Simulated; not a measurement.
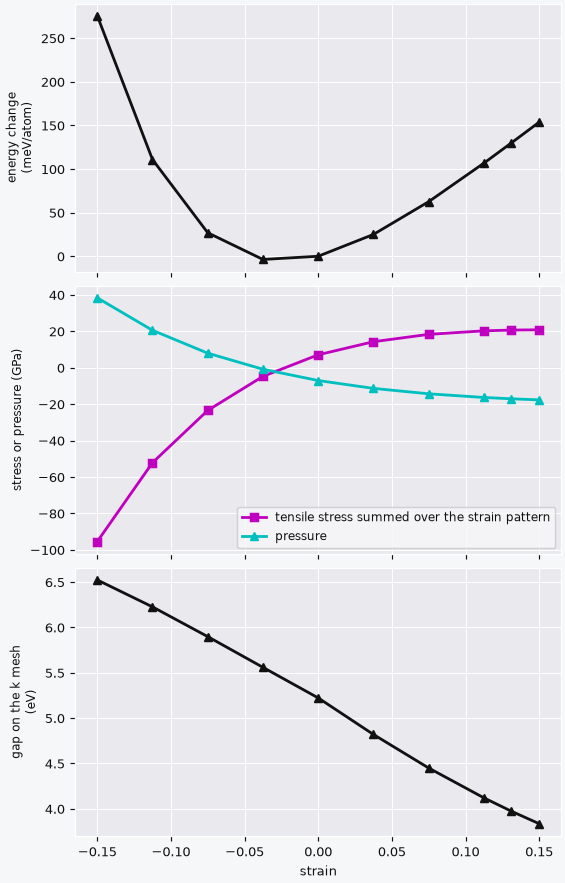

The figure shows the energy change, tensile stress summed over the strain pattern, pressure and gap on the k mesh against strain for MgO, space group Fm-3m (No. 225).

Cell as given: a = 3.020 Å, b = 3.020 Å, c = 3.020 Å, α = 60.00°, β = 60.00°, γ = 60.00°; 2 atoms.

Calculation: homogeneous strain of a crystal along one Voigt pattern with engineering shear, fractional coordinates fixed, by plane-wave density functional theory with PAW datasets, free energies less that of the undisturbed cell, pressure positive in compression; scalar-relativistic. Level: r2SCAN, no spin polarisation.

wave cutoff 500 eV; k mesh 10×10×10; occupations Gaussian; smearing width 0.05 eV; k shift (0, 0, 0) (mesh steps); start as given; strain pattern (1, 0, 0, 0, 0, 0) (xx yy zz yz xz xy with engineering shear).

Tabulate the plotted points.

```
 strain  energy change (meV/atom)  tensile stress summed over the strain pattern (GPa)  pressure (GPa)  gap on the k mesh (eV)
-0.1500                       276                                                  -95            38.3                   6.523
-0.1125                       111                                                  -52            20.5                   6.226
-0.0750                        27                                                  -23             8.0                   5.898
-0.0375                        -4                                                   -5            -0.9                   5.559
 0.0000                         0                                                    7            -7.1                   5.222
 0.0375                        25                                                   14           -11.4                   4.819
 0.0750                        63                                                   18           -14.3                   4.449
 0.1125                       107                                                   20           -16.4                   4.120
 0.1312                       130                                                   21           -17.1                   3.972
 0.1500                       154                                                   21           -17.7                   3.835
```

Keep in mind: reference crystal is not relaxed.

Timing: 10 of the runs behind this (r2SCAN single point; inputs of 2 atoms) took 2.5 to 3.9 s of wall time each (median 2.7 s), on one thread of Intel Xeon at 2.5 GHz (Skylake/Cascade Lake) or Intel Xeon at 2.7 GHz. Launch command: `dft run input.yaml --threads 1 --pin off --max-ram 2560MiB --backend cpu --events-out ev --progress --plain --runs-dir out`. The hosts were shared, so the times are rough. The program was a development build.
